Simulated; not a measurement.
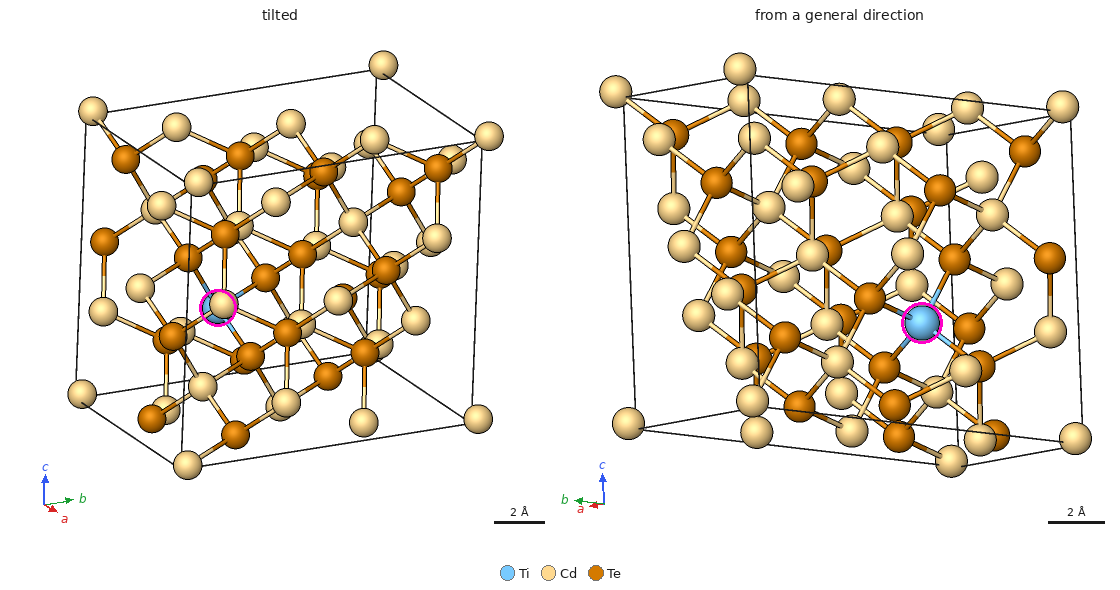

The crystal in a ball-and-stick representation, seen slightly off an axis and from a general direction. Atoms at the boundary of the supercell (the box) are drawn once for each face, edge or corner they touch. The host is CdTe, in a cell of 48 sites, and the cell is neutral. A ring marks the defect's site.

Q: Identify the point defect.

A: Titanium on a cadmium site (a substitutional impurity). It is bonded to four Te in a tetrahedral arrangement at about 2.9 Å.

The structure was taken from a structure listed in the Materials Project, repeated into a supercell with a point defect put in. Earlier steps of the study, as a rule a relaxation of our own, may have changed the cell and positions, so they can lie some per cent off the listed ones. It was set up as input for a calculation with the program.

Time and hardware: the PBE relaxation behind this (48 atoms in its input) was stopped at its time limit after 20 min of wall time on 4 threads of Arm Neoverse V1, with a peak memory of 5.7 GiB. The machine was shared with other jobs. The program was a development build.
